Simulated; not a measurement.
**Run report: Sn4O, geometry relaxation (part 1 of 2)**

- system: Sn4O (slab, 5 atoms in the cell)
- method: DFT PBEsol, scalar-relativistic, plane waves, PAW, no spin polarisation

The structure derives from an entry of the Crystallography Open Database. The input holds or restrains some coordinates. It belongs to a series of runs on one base structure; here: O put at a hollow Sn-Sn-Sn site.

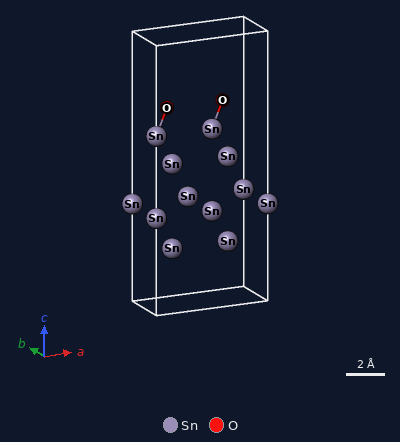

**Figure 1.** The starting structure (ball-and-stick view of the 2 × 1 repeat of the cell, with the vacuum cut short, seen slightly off an axis). An atom can appear more than once, as a periodic image.

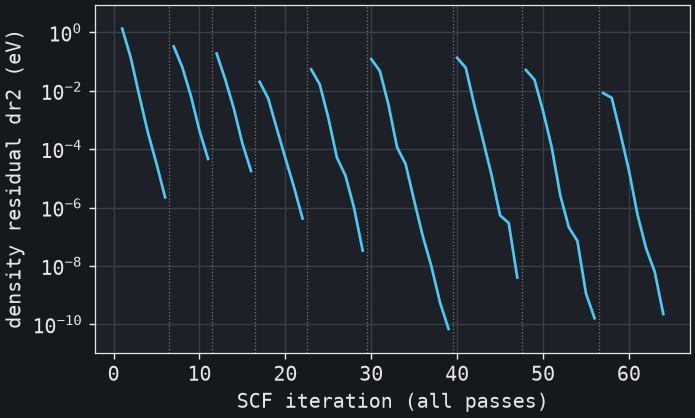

**Figure 2.** Convergence of the self-consistent field: density residual dr2 against the SCF iteration. The dotted lines part the SCF passes of the relaxation: geometry steps, rejected trials and re-solves on a re-selected basis. The 9 passes take 5 to 10 iterations each, 64 in all.

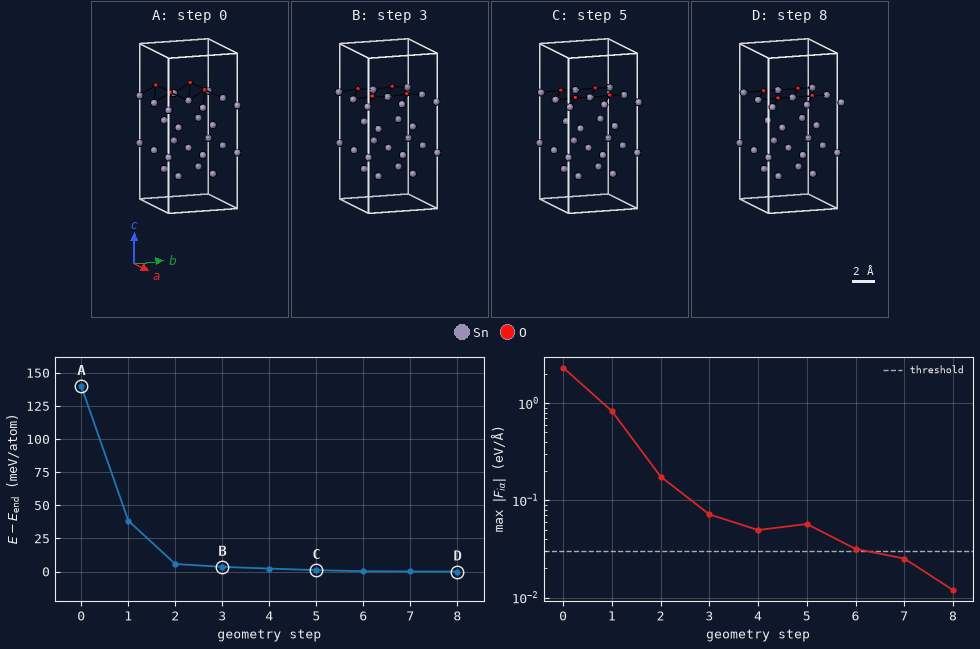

**Figure 3.** Frames of the restrained relaxation (ball-and-stick view of the 2 × 2 repeat of the cell, with the vacuum cut short, seen slightly off an axis) above the curves, on which the letters mark them (the first geometry is step 0 here and step 1 in the log).

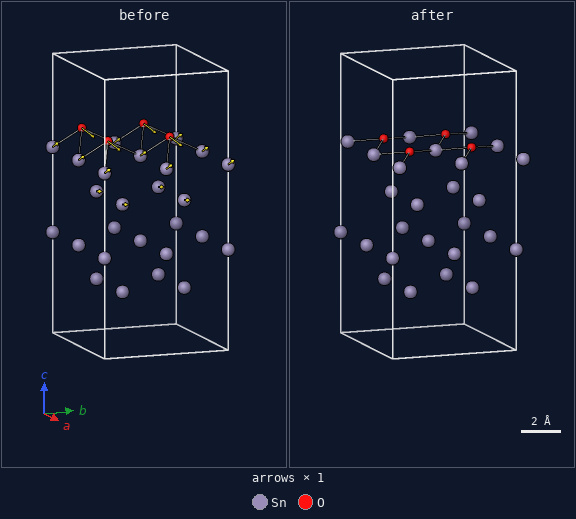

**Figure 4.** Before (left) and after (right) the restrained relaxation, at one scale (ball-and-stick view of the 2 × 2 repeat of the cell, with the vacuum cut short, seen slightly off an axis). The yellow arrows give the displacements, at true length. The largest move is that of O5, 0.94 Å. Largest moves by element: O 0.94 Å, Sn 0.53 Å. The cell stays as it was. Distances before and after: Sn4–O5 2.709 → 2.360 Å. Among the angles that change: O5–Sn4–O5 115.2° → 151.5°, Sn4–O5–Sn4 115.2° → 151.5°, O5–Sn4–O5 90.4° → 99.7°. After 8 geometry steps the energy has fallen by 140 meV per atom. The largest force component left free by the constraints goes from 2.3 to 0.012 eV/Å. (Atoms are counted from 1 in the order of the input.)

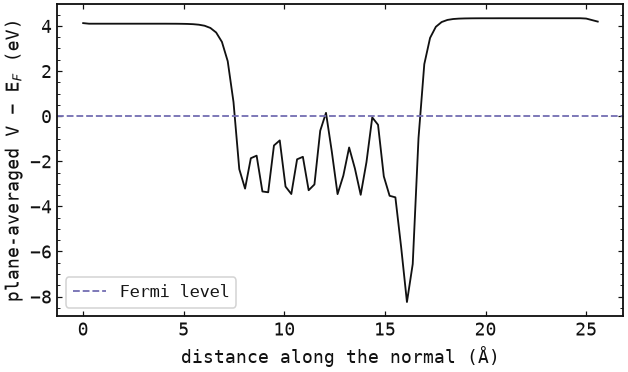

**Figure 5.** Plane average of the electrostatic potential energy of an electron across the cell, from the Fermi level. The vacuum level lies 4.34 eV above the Fermi level on the upper side and 4.10 eV on the lower.

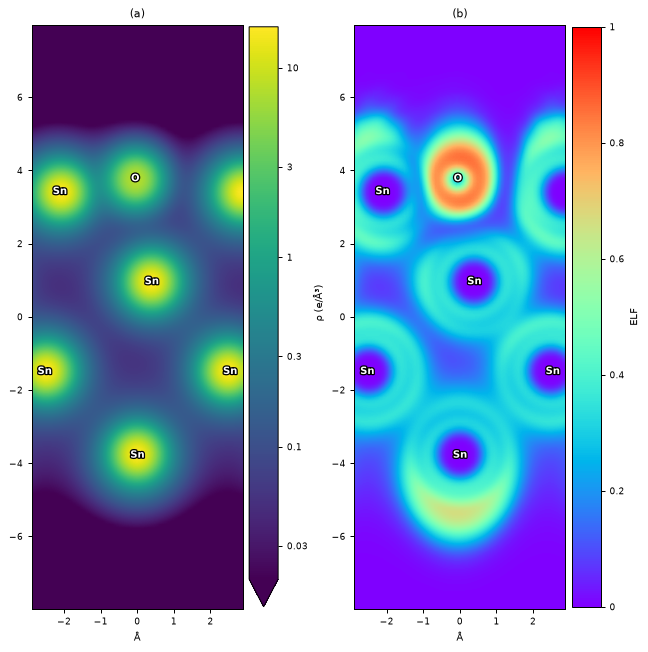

**Figure 6.** (a) valence charge density (pseudo); (b) ELF on the (11̄0) plane of the calculation cell, a cut from vacuum to vacuum. Atoms in the plane: Sn and O. Sn–O (2.10 Å): the density is about 0.63 e/Å³ at the midpoint; the ELF is about 0.25 at the midpoint (no shared pair; the contact is polar). The density dies away to nearly zero in the vacuum. In a PAW calculation such maps are meaningful between the atoms, not at the nuclei.

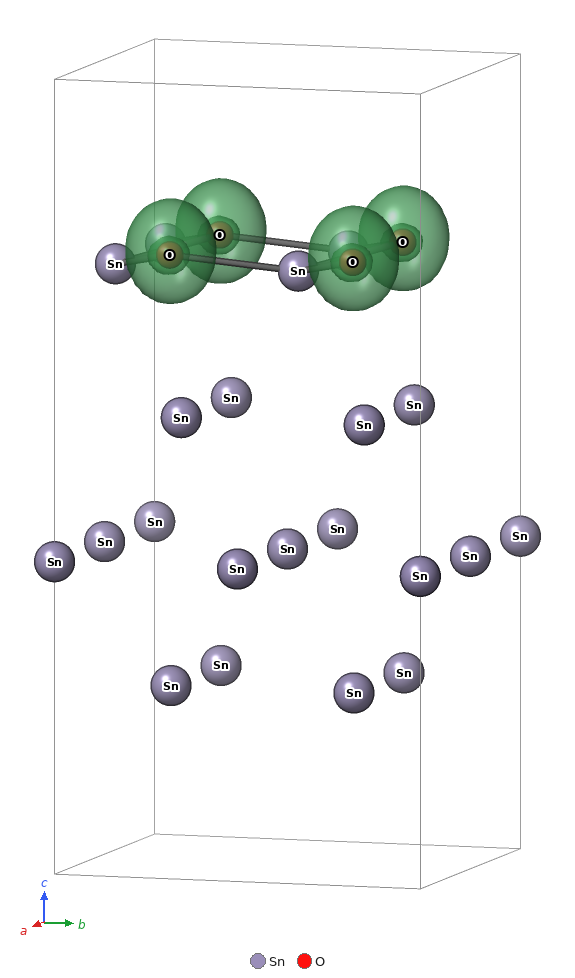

**Figure 7.** Isosurface of the electron localisation function at 0.7 (green), seen slightly off an axis. Only the valence region is drawn (cores and ρ < 0.01 e/Å³ removed). Sticks mark near contacts. Profiles from the grid: Sn–O (2.10 Å): the ELF is about 0.25 at the midpoint (no shared pair; the contact is polar). Sn–O (2.36 Å): the ELF is about 0.20 at the midpoint (a polar contact without a shared pair, in a metal).

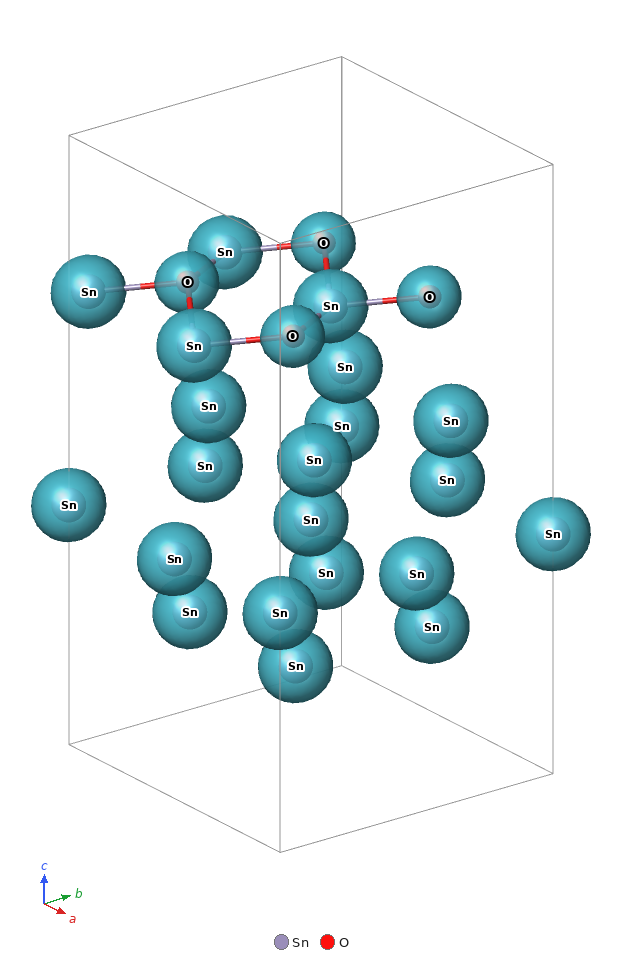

**Figure 8.** Isosurface of the valence pseudo-density at 1.5 e/Å³ (cyan), seen at an oblique angle. Sticks mark near contacts. At this value the density breaks into separate islands; it holds about 60 % of the electrons treated as valence (semicore included). It is pinched off along the Sn–O (2.10 Å) and Sn–O (2.36 Å) contacts. On the grid the lowest density along these lines, outside the cores, is 0.63 e/Å³ (Sn–O, 2.10 Å) and 0.37 e/Å³ (Sn–O, 2.36 Å).

The input that produced these results follows, with the program's output.

## Input file
```yaml
crystal:
  lattice:
    - [3.4135078676, 0.0, 0.0]
    - [0.3483379192, 3.3956879504, 0.0]
    - [0.0, 0.0, 25.861735772]
  atoms:
    - { symbol: Sn, position: [0.5, 0.5, 0.3286709011] }
    - { symbol: Sn, position: [0.0, 0.0, 0.4171121904] }
    - { symbol: Sn, position: [0.5, 0.5, 0.5111548528] }
    - { symbol: Sn, position: [0.0, 0.0, 0.5944038012] }
    - { symbol: O, position: [0.3333333333, 0.3333333333, 0.6400310557] }
basis:
  ecutwfc: 420
kpoints:
  mp_grid: { grid: [9, 9, 1] }
hamiltonian:
  xc: pbesol
scf:
  occupations: { method: gaussian, width: 0.1 }
output:
  forces: true
  eigenvalues: true
  write_density: true
  write_potential: true
  elf: true
  volumetric_format: npy
relax:
  adjacent_minimum: "off"
  f_tol: 0.03
  max_steps: 70
  constraints: [{ sites: [0, 1] }]
efield:
  axis: 3
  dipole_correction: true
  ramp_width: 0.04
```

Command:
```bash
dft run input.yaml --threads 1 --pin off --max-ram 2560MiB --backend cpu --events-out ev --progress --plain --runs-dir out
```

## The program's output
```
Engine: dft, x86_64-unknown-linux-gnu
Pseudopotentials: kind: paw
Pseudopotential: Sn, paw, valence charge 14, recommended cutoff 420 eV (normal), Sn.paw
Pseudopotential: O, paw, valence charge 6, recommended cutoff 420 eV (normal), O.paw
Functional definition: PBEsol
  exchange = pbesol_x
  correlation = pbesol_c
Crystal: 5 atoms, lattice volume = 299.769 Å³
Basis set: ecut = 420 eV, 5917 PW (Γ), exchange–correlation on 48×48×360 points (8 copies of the dense FFT grid, shifted against one another)
Bands: 38, of which v1, the nominal top of the filled ones, is band 31 counted from 1 (30 counted from 0)
Symmetry: 2 space group operations
Space group: Cm (ITA 8), of the structure as read, at distance tolerance 6.7e-5 Å
k-points: 25 of 81 (time reversal used)
Non-local potential: Sn, projectors of the file, l = 0: 2, l = 1: 2, l = 2: 2, l = 3: 2
Non-local potential: O, projectors of the file, l = 0: 2, l = 1: 2, l = 2: 1
PAW form: soft (Blöchl's): semilocal exchange-correlation on the pseudo side does not see the compensation charge
PAW frozen core: Sn, regenerated for the run's functional, and the local potential with it (the file was generated under x = pbe(κ = 0.804, μ = 0.2195149727645171), c = pbe(β = 0.06672455060314922))
PAW frozen core: O, regenerated for the run's functional, and the local potential with it (the file was generated under x = pbe(κ = 0.804, μ = 0.2195149727645171), c = pbe(β = 0.06672455060314922))
PAW one-centre angular grid: Sn, 590 points (default); XC on 64 Gauss nodes
PAW one-centre angular grid: O, 110 points (default); XC on 64 Gauss nodes
Initial density: superposition of atomic densities (neutral atoms: chi_scale 0, normalization atom), corrected by the library's trained network
Initial wavefunctions: pseudopotential atomic-orbital guess
Functional: x = pbesol(κ = 0.804, μ = 0.12345679012345678), c = pbesol(β = 0.046)
SCF iter   1: F=—  HF=-24357.670949 eV  |F-HF|=—  |Δ(HF+E_count)|=         —  Δρ=1.05e-2  dr2=1.35e0  ethr=1.77e-3  p=-0.200 e·Å  D=-1.21e-1 V/Å  ΔV_dip=3.13 eV  dr2_dipole=4.50e-1  V_vac-E_F(+/−)=7.20/4.07 eV  ⟨swp⟩=10.0  Hψ=4713  notcnv=0
efield: sawtooth ramp at fractional position 0.9644 (placed from the atoms, in the widest stretch of the axis that holds none; the zero of the levels goes with the place), width 0.0400; the density the first Hamiltonian is built on has a dipole p = -0.200 e·Å; the dipole correction subtracts the counter field D = -1.21e-1 V/Å, which shifts the + side's vacuum level by +3.13 eV against the − side's; the planar-averaged density in the ramp window peaks in size at 4.2e-6 e/Å³
preconditioner: auto → LDOS  [metal: Δε(μ)=0.033 eV  Ē_g=18.201 eV  σ=0.100 eV  W_gap=0.18  n_scr=52 (ndim 8)  ℏωp=16.9 eV  f_vac=0.568  D(μ)=2.85/eV (n_scr^D=10)  β→1.0]
SCF iter   2: F=—  HF=-24357.614831 eV  |F-HF|=—  |Δ(HF+E_count)|=   5.61e-2  Δρ=6.39e-3  dr2=1.36e-1  ethr=1.77e-3  p=-0.189 e·Å  D=-1.14e-1 V/Å  ΔV_dip=2.95 eV  dr2_dipole=1.62e-2  V_vac-E_F(+/−)=7.01/4.06 eV  ⟨swp⟩=2.0  Hψ=1311  notcnv=0  defer=39
SCF iter   3: F=—  HF=-24357.602606 eV  |F-HF|=—  |Δ(HF+E_count)|=   1.22e-2  Δρ=1.03e-3  dr2=6.62e-3  ethr=2.19e-4  p=-0.191 e·Å  D=-1.15e-1 V/Å  ΔV_dip=2.98 eV  dr2_dipole=1.41e-3  V_vac-E_F(+/−)=6.99/4.01 eV  ⟨swp⟩=2.0  Hψ=1310  notcnv=0  defer=40
SCF iter   4: F=—  HF=-24357.602330 eV  |F-HF|=—  |Δ(HF+E_count)|=   2.76e-4  Δρ=1.69e-4  dr2=3.65e-4  ethr=1.07e-5  p=-0.194 e·Å  D=-1.17e-1 V/Å  ΔV_dip=3.03 eV  dr2_dipole=7.60e-5  V_vac-E_F(+/−)=7.01/3.98 eV  ⟨swp⟩=2.0  Hψ=1201  notcnv=0  defer=40
SCF iter   5: F=—  HF=-24357.602328 eV  |F-HF|=—  |Δ(HF+E_count)|=   1.18e-6  Δρ=8.88e-5  dr2=3.15e-5  ethr=5.88e-7  p=-0.195 e·Å  D=-1.17e-1 V/Å  ΔV_dip=3.04 eV  dr2_dipole=2.19e-6  V_vac-E_F(+/−)=7.00/3.97 eV  ⟨swp⟩=2.1  Hψ=1201  notcnv=0  defer=40
SCF iter   6: F=-24357.602328 eV  HF=-24357.602328 eV  |F-HF|=2.84e-7  |Δ(HF+E_count)|=   3.23e-7  Δρ=1.83e-5  dr2=2.23e-6  ethr=3.63e-8  p=-0.195 e·Å  D=-1.18e-1 V/Å  ΔV_dip=3.04 eV  dr2_dipole=1.51e-7  V_vac-E_F(+/−)=7.01/3.96 eV  ⟨swp⟩=22.0  Hψ=10999  notcnv=0
SCF 1 converged in 6 iterations: F = -24357.602328 eV  dr2 = 2.23e-6
  greatest PAW one-centre occupation: 0.992 electrons in one spin orbital (limit 2), on the Sn atom at site 3 (counted from 0), in its partial waves of l = 2
relax step   1: F+E_penalty+E_count = -24357.60232778 eV  Δ(F+E_penalty+E_count) = +0.000e0 eV  max|allowed force component| = 2.325e0 eV/Å  Δτ_max = 0.0000 Å  (6 SCF iters, dr2 threshold 2.25e-5 eV, accepted)
Initial density: handed on by an earlier stage of this run
Initial wavefunctions: those handed on with the density
iter 1 solved again at ethr=5.39e-4 eV; its pass at ethr=3.10e-3 eV (dr2=3.34e-1 eV) is discarded
SCF iter   1: F=—  HF=-24358.193879 eV  |F-HF|=—  |Δ(HF+E_count)|=         —  Δρ=7.63e-3  dr2=3.32e-1  ethr=5.39e-4  p=-0.195 e·Å  D=-1.18e-1 V/Å  ΔV_dip=3.04 eV  dr2_dipole=1.13e-1  V_vac-E_F(+/−)=6.94/3.90 eV  ⟨swp⟩=1.9  Hψ=3711  notcnv=0  defer=39
efield: sawtooth ramp at fractional position 0.9644 (handed on by an earlier solve), width 0.0400; the density the first Hamiltonian is built on has a dipole p = -0.195 e·Å; the dipole correction subtracts the counter field D = -1.18e-1 V/Å, which shifts the + side's vacuum level by +3.04 eV against the − side's; the planar-averaged density in the ramp window peaks in size at 8.5e-7 e/Å³
preconditioner: auto → LDOS  [metal: Δε(μ)=0.013 eV  Ē_g=18.363 eV  σ=0.100 eV  W_gap=0.08  n_scr=52 (ndim 8)  ℏωp=16.9 eV  f_vac=0.567  D(μ)=3.44/eV (n_scr^D=10)  β→1.0]
SCF iter   2: F=—  HF=-24358.122487 eV  |F-HF|=—  |Δ(HF+E_count)|=   7.14e-2  Δρ=4.39e-3  dr2=6.43e-2  ethr=5.36e-4  p=-0.098 e·Å  D=-5.92e-2 V/Å  ΔV_dip=1.53 eV  dr2_dipole=2.79e-3  V_vac-E_F(+/−)=5.45/3.92 eV  ⟨swp⟩=2.9  Hψ=1873  notcnv=0  defer=39
SCF iter   3: F=—  HF=-24358.111945 eV  |F-HF|=—  |Δ(HF+E_count)|=   1.05e-2  Δρ=1.24e-3  dr2=6.67e-3  ethr=1.04e-4  p=-0.119 e·Å  D=-7.19e-2 V/Å  ΔV_dip=1.86 eV  dr2_dipole=1.31e-3  V_vac-E_F(+/−)=5.79/3.93 eV  ⟨swp⟩=2.0  Hψ=1881  notcnv=0  defer=40
SCF iter   4: F=—  HF=-24358.110237 eV  |F-HF|=—  |Δ(HF+E_count)|=   1.71e-3  Δρ=2.57e-4  dr2=4.28e-4  ethr=1.08e-5  p=-0.114 e·Å  D=-6.89e-2 V/Å  ΔV_dip=1.78 eV  dr2_dipole=1.14e-4  V_vac-E_F(+/−)=5.72/3.94 eV  ⟨swp⟩=2.1  Hψ=1704  notcnv=0  defer=40
SCF iter   5: F=-24358.110115 eV  HF=-24358.110168 eV  |F-HF|=5.29e-5  |Δ(HF+E_count)|=   6.87e-5  Δρ=5.73e-5  dr2=4.63e-5  ethr=1.61e-7  p=-0.113 e·Å  D=-6.81e-2 V/Å  ΔV_dip=1.76 eV  dr2_dipole=2.12e-5  V_vac-E_F(+/−)=5.70/3.94 eV  ⟨swp⟩=21.8  Hψ=10411  notcnv=0
SCF 2 converged in 5 iterations: F = -24358.110115 eV  dr2 = 4.63e-5
[... from here on the iterations of each SCF are left out, up to the last one ...]
relax step   2: F+E_penalty+E_count = -24358.11011516 eV  Δ(F+E_penalty+E_count) = -5.078e-1 eV  max|allowed force component| = 8.307e-1 eV/Å  Δτ_max = 0.1950 Å  (5 SCF iters, dr2 threshold 1.00e-4 eV, accepted)
efield: sawtooth ramp at fractional position 0.9644 (handed on by an earlier solve), width 0.0400; the density the first Hamiltonian is built on has a dipole p = -0.113 e·Å; the dipole correction subtracts the counter field D = -6.81e-2 V/Å, which shifts the + side's vacuum level by +1.76 eV against the − side's; the planar-averaged density in the ramp window peaks in size at 9.1e-7 e/Å³
preconditioner: auto → LDOS  [metal: Δε(μ)=0.068 eV  Ē_g=18.398 eV  σ=0.100 eV  W_gap=0.34  n_scr=52 (ndim 8)  ℏωp=16.9 eV  f_vac=0.568  D(μ)=2.98/eV (n_scr^D=10)  β→1.0]
SCF 3 converged in 5 iterations: F = -24358.273708 eV  dr2 = 1.79e-5
```

Cost: the PBEsol relaxation behind this (5 atoms in its input) took 11 min on one thread of Intel Xeon at 2.5 GHz (Skylake/Cascade Lake), with a peak memory of 0.59 GiB. The host was shared, and the program was a development build.
